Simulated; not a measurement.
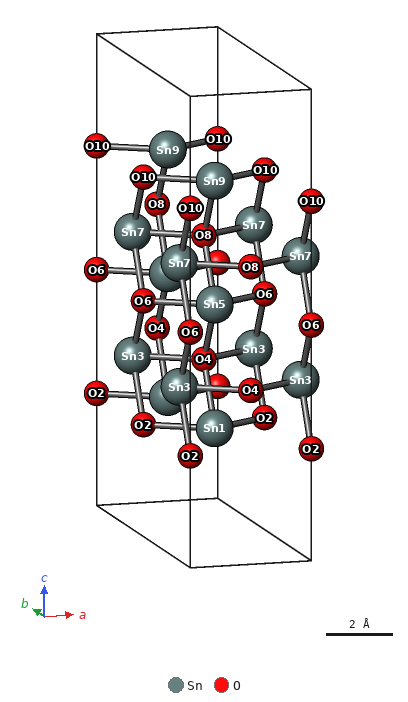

Figure 1. The input geometry (ball-and-stick view of the 1 × 2 repeat of the cell, with the vacuum cut short, seen slightly off an axis; atoms are numbered from 1 in the order of the input). An atom can appear more than once, as a periodic image. Near neighbours in the periodic cell (some may lie outside the picture): Sn has 3 O at 2.25 Å; O has 3 Sn at 2.25 Å; Sn has 4 O at 2.25 Å; O has 4 Sn at 2.25 Å.

**Single-point calculation of SnO**

SnO (slab, 10 atoms in the cell), computed with DFT PBE, scalar-relativistic, plane waves, PAW, no spin polarisation.

The structure derives from an entry of the Crystallography Open Database. It belongs to a series of runs on one base structure; here: (1 0 0) slab cut from the bulk. Figures and captions count atoms from 1; the log counts them from 0 in places.

### The input
```yaml
crystal:
  lattice:
    - [3.8681707533, 0.0, 0.0]
    - [0.0, 5.0672768823, 0.0]
    - [0.0, 0.0, 22.7363415066]
  atoms:
    - { symbol: Sn, position: [0.5, 0.7712638065, 0.3298683738] }
    - { symbol: O, position: [0.0, 0.0, 0.3298683738] }
    - { symbol: Sn, position: [0.0, 0.2287361935, 0.4149341869] }
    - { symbol: O, position: [0.5, 0.0, 0.4149341869] }
    - { symbol: Sn, position: [0.5, 0.7712638065, 0.5] }
    - { symbol: O, position: [0.0, 0.0, 0.5] }
    - { symbol: Sn, position: [0.0, 0.2287361935, 0.5850658131] }
    - { symbol: O, position: [0.5, 0.0, 0.5850658131] }
    - { symbol: Sn, position: [0.5, 0.7712638065, 0.6701316262] }
    - { symbol: O, position: [0.0, 0.0, 0.6701316262] }
basis:
  ecutwfc: 420
kpoints:
  mp_grid: { grid: [9, 7, 1] }
hamiltonian:
  xc: pbe
scf:
  occupations: { method: gaussian, width: 0.05 }
output:
  forces: true
  stress: true
  eigenvalues: true
  write_density: true
  write_potential: true
  elf: true
  volumetric_format: npy
efield:
  axis: 3
  dipole_correction: true
  ramp_width: 0.04
```

Launched with:
```bash
dft run input.yaml --threads 1 --pin off --max-ram 2560MiB --backend cpu --events-out ev --progress --plain --runs-dir out
```

### Output
```
Engine: dft, x86_64-unknown-linux-gnu
Pseudopotentials: kind: paw
Pseudopotential: Sn, paw, valence charge 14, recommended cutoff 420 eV (normal), Sn.paw
Pseudopotential: O, paw, valence charge 6, recommended cutoff 420 eV (normal), O.paw
Functional definition: PBE
  parameter kappa = 0.804
  parameter beta = 0.06672455060314922
  exchange = pbe_x(kappa = kappa, mu = beta*pi^2/3)
  correlation = pbe_c(beta = beta)
Crystal: 10 atoms, lattice volume = 445.657 Å³
Basis set: ecut = 420 eV, 8775 PW (Γ), exchange–correlation on 54×72×320 points (8 copies of the dense FFT grid, shifted against one another)
Bands: 60, of which v1, the nominal top of the filled ones, is band 50 counted from 1 (49 counted from 0)
Symmetry: 2 space group operations
k-points: 20 of 63 (time reversal used)
Non-local potential: Sn, projectors of the file, l = 0: 2, l = 1: 2, l = 2: 2, l = 3: 2
Non-local potential: O, projectors of the file, l = 0: 2, l = 1: 2, l = 2: 1
PAW form: soft (Blöchl's): semilocal exchange-correlation on the pseudo side does not see the compensation charge
PAW one-centre angular grid: Sn, 590 points (default); XC on 64 Gauss nodes
PAW one-centre angular grid: O, 110 points (default); XC on 64 Gauss nodes
Initial density: superposition of atomic densities (neutral atoms: chi_scale 0, normalization atom), corrected by the library's trained network
Initial wavefunctions: pseudopotential atomic-orbital guess
Functional: x = pbe(κ = 0.804, μ = 0.2195149727645171), c = pbe(β = 0.06672455060314922)
SCF iter   1: F=—  HF=-32957.412995 eV  |F-HF|=—  |Δ(HF+E_count)|=         —  Δρ=1.97e-3  dr2=2.30e-2  ethr=1.77e-3  p=0.000 e·Å  D=8.14e-14 V/Å  ΔV_dip=-0.00 eV  dr2_dipole=3.85e-8  V_vac-E_F(+/−)=3.84/3.84 eV  ⟨swp⟩=7.0  Hψ=4797  notcnv=0  defer=3
efield: sawtooth ramp at fractional position 0.9800 (placed from the atoms, in the widest stretch of the axis that holds none; the zero of the levels goes with the place), width 0.0400; the density the first Hamiltonian is built on has a dipole p = 0.000 e·Å; the dipole correction subtracts the counter field D = 8.14e-14 V/Å, which shifts the + side's vacuum level by -0.00 eV against the − side's; the planar-averaged density in the ramp window peaks in size at 1.7e-5 e/Å³
preconditioner: auto → Resta (q_TF=auto, 2.127 Å⁻¹)  ε∞=2.0  [insulator: Δε(μ)=0.765 eV  Ē_g=17.277 eV  σ=0.050 eV  W_gap=1.00  n_scr=78 (ndim 8)  ℏωp=17.6 eV  f_vac=0.532  D(μ)=0.00/eV (n_scr^D=0)  ε∞_Penn≈2.0  vacuum switching on, ρ_ref=2.2e-2 e/Å³]
SCF iter   2: F=—  HF=-32957.419027 eV  |F-HF|=—  |Δ(HF+E_count)|=   6.03e-3  Δρ=1.79e-3  dr2=1.79e-2  ethr=2.30e-5  p=-0.000 e·Å  D=-4.66e-5 V/Å  ΔV_dip=0.00 eV  dr2_dipole=1.70e-7  V_vac-E_F(+/−)=3.95/3.95 eV  ⟨swp⟩=3.2  Hψ=2851  notcnv=0  defer=58
SCF iter   3: F=—  HF=-32957.416926 eV  |F-HF|=—  |Δ(HF+E_count)|=   2.10e-3  Δρ=6.76e-4  dr2=1.87e-3  ethr=1.79e-5  p=0.000 e·Å  D=6.68e-6 V/Å  ΔV_dip=-0.00 eV  dr2_dipole=5.65e-9  V_vac-E_F(+/−)=3.90/3.90 eV  ⟨swp⟩=2.0  Hψ=1519  notcnv=0  defer=58
SCF iter   4: F=—  HF=-32957.417669 eV  |F-HF|=—  |Δ(HF+E_count)|=   7.43e-4  Δρ=3.88e-4  dr2=6.86e-4  ethr=1.87e-6  p=-0.000 e·Å  D=-5.25e-6 V/Å  ΔV_dip=0.00 eV  dr2_dipole=3.48e-9  V_vac-E_F(+/−)=3.92/3.92 eV  ⟨swp⟩=2.0  Hψ=1582  notcnv=0  defer=58
SCF iter   5: F=—  HF=-32957.417671 eV  |F-HF|=—  |Δ(HF+E_count)|=   2.07e-6  Δρ=8.14e-5  dr2=2.99e-5  ethr=6.86e-7  p=0.000 e·Å  D=3.95e-6 V/Å  ΔV_dip=-0.00 eV  dr2_dipole=1.28e-9  V_vac-E_F(+/−)=3.93/3.93 eV  ⟨swp⟩=2.0  Hψ=1526  notcnv=0  defer=58
SCF iter   6: F=—  HF=-32957.417475 eV  |F-HF|=—  |Δ(HF+E_count)|=   1.96e-4  Δρ=3.92e-5  dr2=5.77e-6  ethr=2.99e-8  p=-0.000 e·Å  D=-3.64e-6 V/Å  ΔV_dip=0.00 eV  dr2_dipole=1.17e-9  V_vac-E_F(+/−)=3.93/3.93 eV  ⟨swp⟩=3.0  Hψ=2249  notcnv=0  defer=58
SCF iter   7: F=—  HF=-32957.417481 eV  |F-HF|=—  |Δ(HF+E_count)|=   5.50e-6  Δρ=2.54e-5  dr2=2.82e-6  ethr=5.77e-9  p=0.000 e·Å  D=6.20e-6 V/Å  ΔV_dip=-0.00 eV  dr2_dipole=3.38e-9  V_vac-E_F(+/−)=3.93/3.93 eV  ⟨swp⟩=2.0  Hψ=1642  notcnv=0  defer=58
SCF iter   8: F=—  HF=-32957.417481 eV  |F-HF|=—  |Δ(HF+E_count)|=   3.64e-7  Δρ=7.86e-6  dr2=1.89e-7  ethr=2.82e-9  p=-0.000 e·Å  D=-2.80e-6 V/Å  ΔV_dip=0.00 eV  dr2_dipole=6.85e-10  V_vac-E_F(+/−)=3.93/3.93 eV  ⟨swp⟩=2.0  Hψ=1602  notcnv=0  defer=58
SCF iter   9: F=-32957.417481 eV  HF=-32957.417481 eV  |F-HF|=2.11e-8  |Δ(HF+E_count)|=   2.80e-7  Δρ=2.61e-6  dr2=4.09e-8  ethr=1.00e-10  p=0.000 e·Å  D=7.50e-6 V/Å  ΔV_dip=-0.00 eV  dr2_dipole=5.15e-9  V_vac-E_F(+/−)=3.93/3.93 eV  ⟨swp⟩=19.9  Hψ=9634  notcnv=0
SCF 1 converged in 9 iterations: F = -32957.417481 eV  dr2 = 4.09e-8
  greatest PAW one-centre occupation: 0.993 electrons in one spin orbital (limit 2), on the Sn atom at site 4 (counted from 0), in its partial waves of l = 2
```

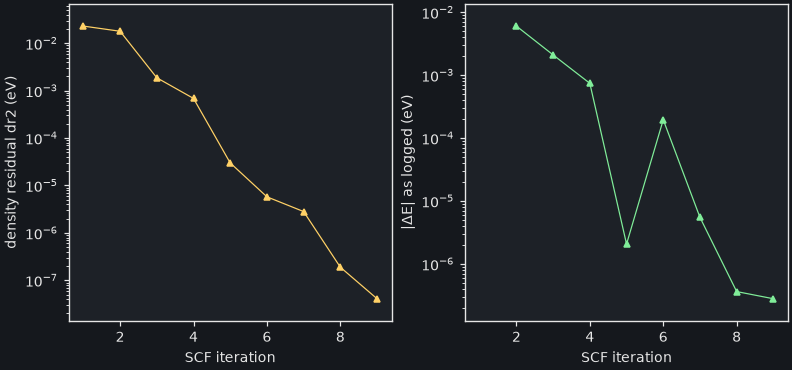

Figure 2. Convergence of the self-consistent field: density residual dr2 and size of the energy change against the SCF iteration. The residual falls at every step.

```
WARN: The output density's exchange-correlation potential varies sharply where the density is thin. Do not read a vacuum level from v_tot or v_xc, or from such a field of the output density. On a cell that repeats whose density bears no net charge and no dipole along the vacuum's axis use v_es (v_loc + v_h of the components); under efield.dipole_correction with no amplitude use v_es + v_field, which holds any external_charges[].barrier, or the levels of the report's work_function block, which leave it out; under a non-zero efield.amplitude the vacuum is tilted and has no level; on a cell that repeats and bears such a dipole with no correction it is tilted too, and efield.dipole_correction with no amplitude gives each side of its ramp a level where efield: is served; in a cell that repeats whose density bears a net charge (total_charge, or a fill off its count) it is curved and has none; of a slab under crystal.periodic whose density bears no net charge use v_es, which has a level on each side, short of where the two are joined; of another it falls or rises all the way out and has none; of a slab beside external_charges read slab_vacuum_level instead, which it has where they leave it neutral. The grid or the basis barely resolves most such structure, and the values can differ between equally converged runs; as a rule a tighter scf.convergence.dr2_threshold does not remove it. Where the density itself ripples (under the LDA too) a higher basis.ecutwfc lessens it. The files hold the spikes' plane waves up to the density's cutoff. Files: v_tot_of_output_density and the like, and their columns of v_z.tsv (output.write_potential); v_xc_of_output_density and the like, and their columns of v_comp_z.tsv (output.write_potential_components). Measured: with its Gaussian average of σ = 0.25 Å subtracted twice, the exchange-correlation potential is over 0.1 eV at 51 of the grid points where the equally averaged density (valence and model cores) is under 1e-3 e/Å³, and 0.146 eV at the most among them, at an averaged density of 1.0e-3 e/Å³. The input density's (outcome.potential() and, of a run that writes arrays, v_tot and v_xc) is over 0.1 eV, so measured, at 50 points of its own thin density, 0.147 eV at the most. See output.write_potential in the manual, Limitations
SCF converged after 9 iterations
Free energy (F): -32957.417481 eV
Harris-Foulkes:  -32957.417481 eV  (|F-HF|=2.11e-8)
Internal energy: -32957.417481 eV  (E = F + TS)
E sigma→0 (E₀):  -32957.417481 eV
Fermi energy:    1.476923 eV
Dipole field:    D = -0.000057 V/Å  (p = -0.000141 e·Å, saw-weighted, corrected)
Work function:   Φ+ = 3.9310 eV   Φ− = 3.9297 eV
Levels:          The Fermi level and band energies are counted from a zero that moves with the ramp; work functions are not
--- Per-component energies (eV) ---
  E_band       = -1286.899566
  E_kinetic    = 1795.286582
  E_local      = -66069.953197  (includes V_loc(G=0)·N_el)
  E_nonlocal   = 78.621764
  E_hartree    = 32901.134151
  E_xc         = -2277.936588
  E_vxc        = -944.926090  (∫ρ·V_xc dr)
  E_paw        = -21467.792629  (= ΣΔE_a)
  E_vpaw       = -1948.193976  (= ΣTr[D̂ρ^β])
  E_aug_tail   = 0.011837  (compensation charges beyond the density's cutoff)
  E_efield     = 0.000000  (sawtooth field / dipole correction)
  E_vefield    = 0.000000  (∫n·V_field dr)
  E_ewald      = 22083.210599
  E_smearing   = -0.000000  (= −TS)
  E_closure    = 0.000000  (closes the sum)
  Σ components = -32957.417481   (vs F -32957.417481, Δ=0.00e0)
--- Forces (eV/Å), atoms counted from 1 ---
  atom   1  Sn     0.00000000     1.01938543     0.53176506
  atom   2  O      0.00000000    -0.39856471     0.30041767
  atom   3  Sn     0.00000000    -0.37617821    -0.76639127
  atom   4  O      0.00000000    -0.28431536    -0.04165307
  atom   5  Sn     0.00000000    -0.00388491    -0.00006541
  atom   6  O      0.00000000     0.08314079     0.00006814
  atom   7  Sn     0.00000000    -0.37618046     0.76628321
  atom   8  O      0.00000000    -0.28430516     0.04178237
  atom   9  Sn     0.00000000     1.01941172    -0.53180877
  atom  10  O      0.00000000    -0.39859691    -0.30038635
  max |Σ_I F_I| component: 8.78e-5 eV/Å
--- Stress (GPa, compression-positive) ---
       -2.282641      -0.000000      -0.000000
       -0.000000      -1.295698       0.000001
       -0.000000       0.000001      -1.192002
  P = ⅓ Tr σ = -1.5901 GPa (-15.901 kbar)
--- Band table (eV; the first three rows and the last of 20) ---
  k-point 0: bands = ["-20.4241", "-20.3729", "-20.3063", "-20.2886", "-20.2267", "-20.1849", "-20.1848", "-20.1564", "-20.1368", "-20.0937", "-20.0907", "-20.0904", "-20.0547", "-20.0512", "-20.0447", "-20.0389", "-20.0139", "-19.9992", "-19.9821", "-19.9766", "-19.9674", "-19.9584", "-19.9546", "-19.9359", "-19.9199", "-18.1123", "-17.4145", "-16.6057", "-15.8731", "-15.7824", "-6.0099", "-5.8683", "-5.4424", "-4.8791", "-4.7887", "-4.2533", "-4.1238", "-3.5596", "-3.4384", "-2.7811", "-2.6778", "-2.2227", "-1.8759", "-1.7787", "-1.5615", "-1.2208", "-1.0027", "-0.9165", "0.1560", "1.0655", "2.7733", "3.0858", "4.0860", "4.3431", "4.6475", "4.9842", "5.3777", "5.5820", "6.0424", "6.1921"]
  k-point 1: bands = ["-20.4230", "-20.3732", "-20.3064", "-20.2889", "-20.2280", "-20.1851", "-20.1850", "-20.1560", "-20.1366", "-20.0941", "-20.0906", "-20.0904", "-20.0558", "-20.0515", "-20.0454", "-20.0374", "-20.0131", "-19.9984", "-19.9820", "-19.9754", "-19.9689", "-19.9575", "-19.9558", "-19.9365", "-19.9196", "-18.1082", "-17.4108", "-16.6034", "-15.8720", "-15.7819", "-6.3233", "-6.0133", "-5.4877", "-4.7771", "-4.3147", "-4.2404", "-4.1023", "-3.5503", "-3.4950", "-2.8096", "-2.6731", "-2.2201", "-1.8749", "-1.6609", "-1.5630", "-1.2318", "-0.9877", "-0.7687", "0.1568", "0.9000", "2.7463", "3.0079", "3.9113", "4.1449", "4.5653", "4.8821", "5.3173", "5.6075", "5.8496", "5.9094"]
  k-point 2: bands = ["-20.4207", "-20.3738", "-20.3066", "-20.2897", "-20.2309", "-20.1856", "-20.1854", "-20.1552", "-20.1361", "-20.0949", "-20.0909", "-20.0900", "-20.0582", "-20.0518", "-20.0473", "-20.0340", "-20.0113", "-19.9964", "-19.9814", "-19.9733", "-19.9725", "-19.9582", "-19.9558", "-19.9378", "-19.9188", "-18.0989", "-17.4027", "-16.5985", "-15.8694", "-15.7809", "-6.7618", "-6.2666", "-5.5248", "-4.5851", "-4.2108", "-4.1006", "-3.7095", "-3.5291", "-3.4228", "-2.8703", "-2.6625", "-2.2185", "-1.8730", "-1.5663", "-1.3818", "-1.1908", "-0.9055", "-0.4926", "0.1070", "0.4541", "2.6527", "2.8307", "3.6407", "3.7603", "4.3187", "4.6975", "5.1971", "5.2734", "5.8966", "5.9207"]
  k-point 19: bands = ["-20.3740", "-20.3692", "-20.3211", "-20.2680", "-20.2675", "-20.2295", "-20.2282", "-20.1572", "-20.1554", "-20.1526", "-20.1406", "-20.0629", "-20.0587", "-20.0563", "-20.0261", "-20.0072", "-19.9969", "-19.9880", "-19.9870", "-19.9744", "-19.9721", "-19.9567", "-19.9506", "-19.9230", "-19.9123", "-17.1618", "-16.9253", "-16.8508", "-15.9803", "-15.9754", "-6.8770", "-6.7702", "-6.1847", "-6.0777", "-5.6386", "-4.0336", "-3.9511", "-3.5417", "-3.0859", "-2.7627", "-2.4029", "-1.9901", "-1.4883", "-0.9939", "-0.7900", "-0.7793", "-0.6218", "-0.4384", "-0.4011", "-0.1917", "3.1828", "3.3248", "3.7439", "4.1354", "4.2254", "4.4181", "4.5974", "5.2438", "5.4861", "6.1095"]
```

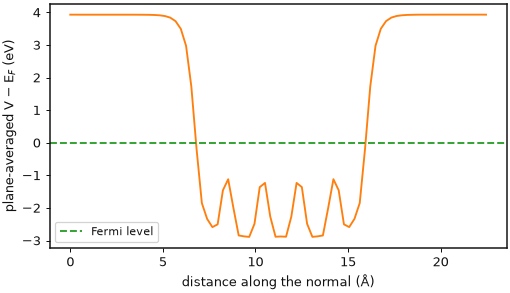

Figure 3. Plane average of the electrostatic potential energy of an electron across the cell, from the Fermi level. The vacuum level lies 3.93 eV above the Fermi level.

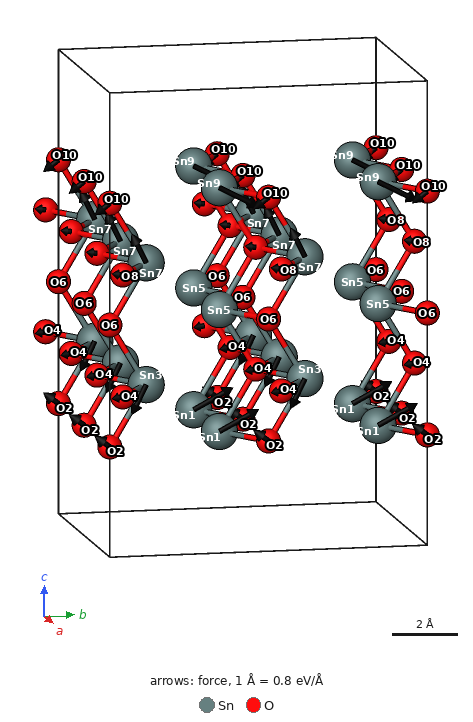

Figure 4. Forces on the atoms as black arrows (ball-and-stick view of the 2 × 2 repeat of the cell, with the vacuum cut short, seen slightly off an axis; bonded neighbours outside the cell are drawn too; atoms are numbered from 1 in the order of the input); the smallest are left out. The largest act on Sn1, Sn9 (1.15 eV/Å); Sn3, Sn7 (0.85 eV/Å); O2, O10 (0.50 eV/Å). The geometry is not a stationary point of this energy.

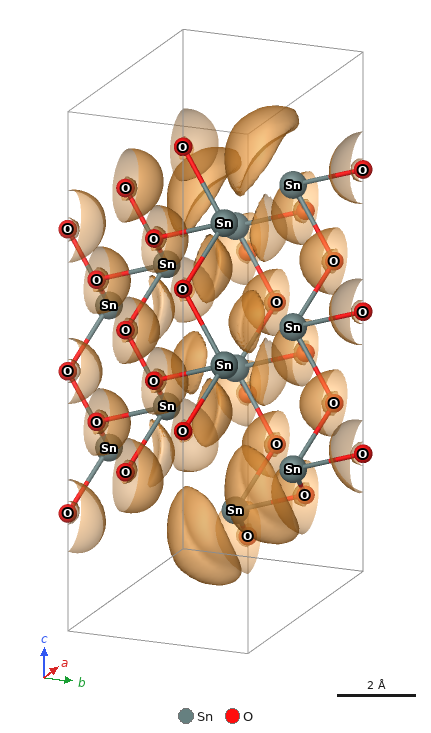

Figure 5. Isosurface of the ELF at 0.65 (orange), seen at an oblique angle. Core shells and regions of very low density are left out. Sticks mark near contacts. Values along some short contacts: Sn–O (2.25 Å): the ELF is about 0.25 at the midpoint. The fields are those of the smooth PAW valence density.

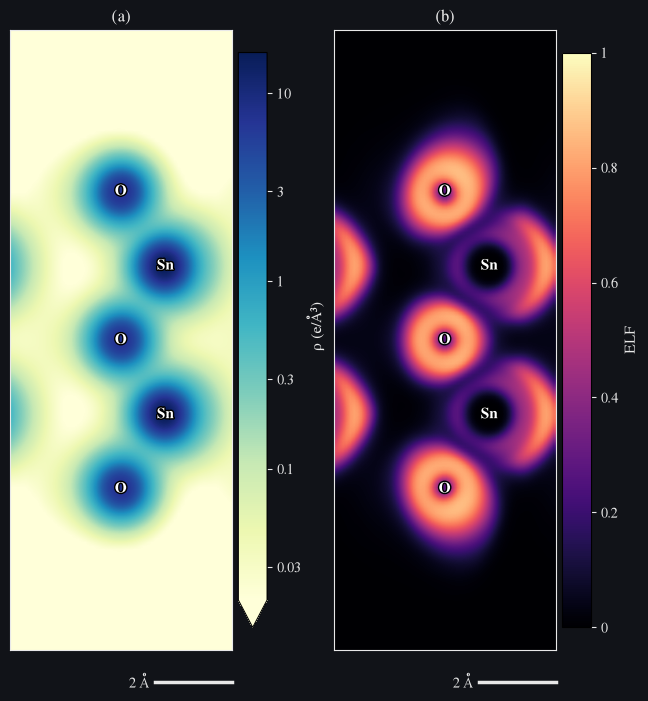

Figure 6. (a) valence charge density (pseudo); (b) ELF on the (100) plane of the calculation cell, a cut from vacuum to vacuum. Atoms in the plane: O and Sn. Sn–O (2.25 Å): ρ at the midpoint is about 0.45 e/Å³; the ELF is about 0.25 at the midpoint. The density dies away to nearly zero in the vacuum.

### Key numbers

```csv
quantity,value
outcome,converged
electrons treated,100
free energy,−32957.4175 eV
"vacuum level above the Fermi level, top face",3.93 eV
"vacuum level above the Fermi level, bottom face",3.93 eV
Fermi energy,1.477 eV
gap on the k-point mesh,0.77 eV
vacuum level above the Fermi level (upper face),3.93 eV
largest force (length of the vector),1.150 eV/Å
hardware,"1 thread of Intel Xeon (Granite Rapids), 32 GiB of memory available, shared host"
wall time,34 s
peak memory,0.8 GiB
```

### Remarks

The program warns: the exchange-correlation potential is rough where the density is thin.
